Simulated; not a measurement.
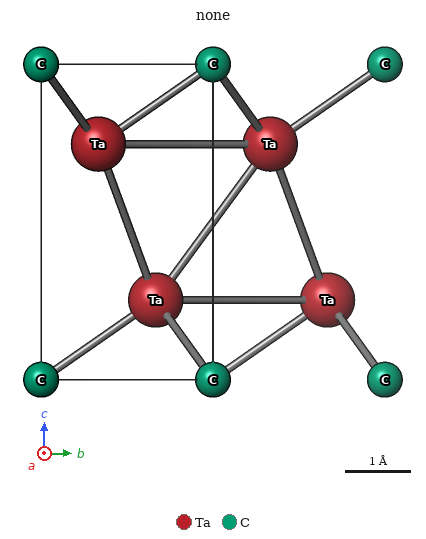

A crystal of Ta$_{2}$C (set up in P-3m1), relaxed (cell and atoms) with several dispersion corrections. The picture shows the result with none. A ball-and-stick model of the cell of the calculation, repeated 1 × 2 × 1 with one cell outlined, seen along the a axis.

Computed with an electronic-structure code: PBEsol, built-in PAW. Settings: plane-wave cutoff 420 eV; k-point mesh 10 × 10 × 6; occupations fermi-dirac; smearing width 0.05 eV; no spin polarisation; cell and atoms relaxed; force threshold 0.01 eV/Å.

```tsv
dispersion correction	volume (Å³/atom)	a (Å)	c (Å)
none	13.614	3.096	4.919
D3(BJ)-ATM	13.360	3.077	4.888
D4	?	?	?
D3(BJ)	13.299	3.072	4.881
```

Question: Estimate the missing row from the others, and compare with the calculation.

Answer: With D4 the volume falls between D3(BJ)-ATM (13.360) and none (13.614). The calculation gives 13.520 Å³/atom (a = 3.089 Å, c = 4.907 Å). In order of volume: D3(BJ) < D3(BJ)-ATM < D4 < none; the spread is 2.4 %.

Cost: 4 timed runs behind this (inputs of 3 atoms) needed 5.2 to 7 s of wall time each, on 2 threads of Intel Xeon 6975P-C (Granite Rapids). Of these: PBEsol cell relaxation, 5.2 s; PBEsol+D3(BJ) cell relaxation, 7 s. Each time covers all that its run computed. The hosts were shared, and the program was a development build.
